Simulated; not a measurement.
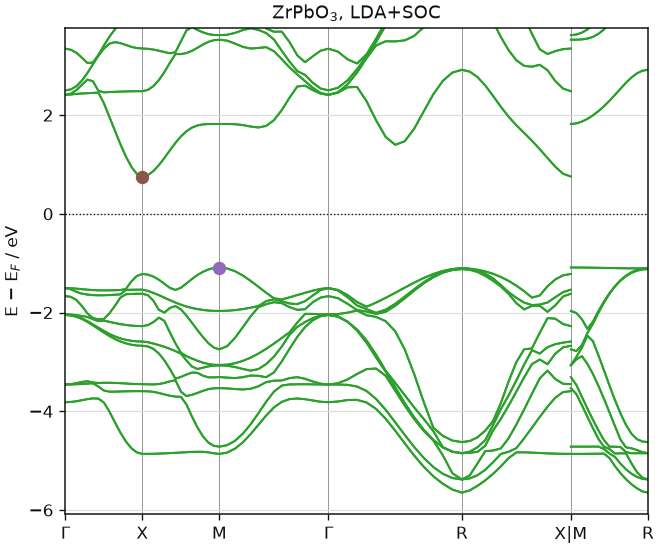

Band structure of cubic perovskite-type ZrPbO3, space group Pm-3m (No. 221), 5 atoms in the cell (cubic a = 4.209 Å). Computed with an electronic-structure code: LDA, built-in PAW, spin-orbit coupling, no magnetisation, 5×5×5 k mesh, 420 eV cutoff, Fermi-Dirac smearing of 0.05 eV. Energies are counted from the Fermi level.

The material is gapped. The gap along this path is 1.84 eV and indirect, from the valence-band top at M to the conduction-band bottom at X; the smallest direct gap is 1.97 eV, at X. At R the top valence band lies only 0.02 eV lower. The top valence band spans 0.8 eV and the lowest conduction band 2.2 eV. The direct gaps are 1.97 eV at X, 2.91 eV at M and 4.02 eV at R.

The PAW data sets were made with another functional. LDA, GGA and most meta-GGA functionals understate gaps. The cell is at −11 GPa in this functional. ZrPbO3 is cubic only at high temperature; at room temperature it is distorted.

Cost: a run of the LDA band structure with spin-orbit coupling behind this (5 atoms in its input) took 52 s of wall time on one thread of Intel Xeon at 2.3 GHz, with a peak memory of 0.68 GiB. The host was shared, and the program was a development build.
